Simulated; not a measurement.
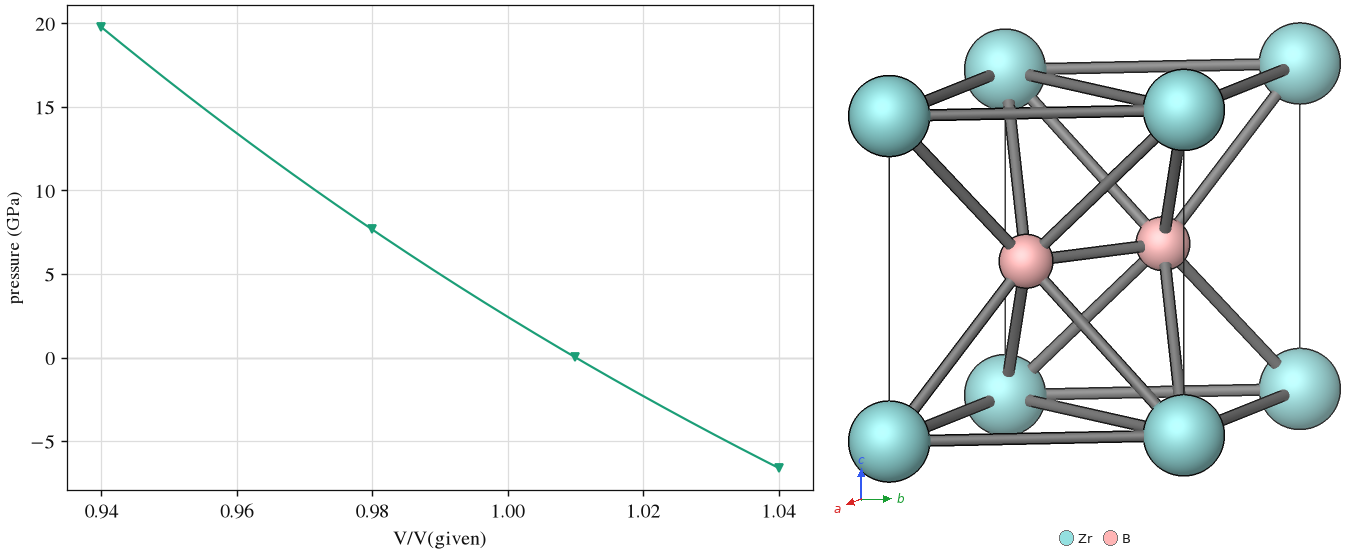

The plot gives the computed pressure against V/V(given) for ZrB₂, space group P6/mmm (No. 191). The conventional cell is drawn beside the plot.

Structure:
```yaml
crystal:
  lattice:
    - [3.16500, 0.00000, 0.00000]
    - [-1.58250, 2.74100, 0.00000]
    - [0.00000, 0.00000, 3.52000]
  atoms:
    - { symbol: Zr, position: [0.00000, 0.00000, 0.00000] }
    - { symbol: B, position: [0.33333, 0.66667, 0.50000] }
    - { symbol: B, position: [0.66667, 0.33333, 0.50000] }
```

Calculation: periodic Kohn-Sham DFT of a crystal at fixed atoms, scaled to the stated factor times the given cell; pressure positive in compression. Level: PBE.

- method: all-electron PAW
- relativity: scalar
- k mesh: 12×12×9
- occupations: Fermi–Dirac
- smearing width: 0.05 eV
- nucleus: Gaussian

V(given) is 10.18 Å³/atom.

From this curve and the settings, what does the calculation give for the largest field gradient Vzz at the same points?

The largest field gradient Vzz falls from 4.521 1e21 V/m² at V/V(given) 0.94 to 4.390 1e21 V/m² at 1.04.

```json
{"V/V(given)": "0.94", "largest field gradient Vzz (1e21 V/m²)": "4.521"}
{"V/V(given)": "0.98", "largest field gradient Vzz (1e21 V/m²)": "4.474"}
{"V/V(given)": "1.01", "largest field gradient Vzz (1e21 V/m²)": "4.435"}
{"V/V(given)": "1.04", "largest field gradient Vzz (1e21 V/m²)": "4.390"}
```

Limits of the calculation: no gap: field gradients move with the k mesh; shape and atomic fractions are frozen while scaling, which makes layered, chain and framework solids too stiff.

Timing: 4 timed runs behind this (inputs of 3 atoms) took 5.7 to 6 s of wall time each, on one thread of Intel Xeon 6975P-C (Granite Rapids). Launch command: `dft run input.yaml --threads 1 --pin off --max-ram 6144MiB --backend cpu --events-out ev --progress --plain --runs-dir out`. The hosts were shared, and the program was a development build.
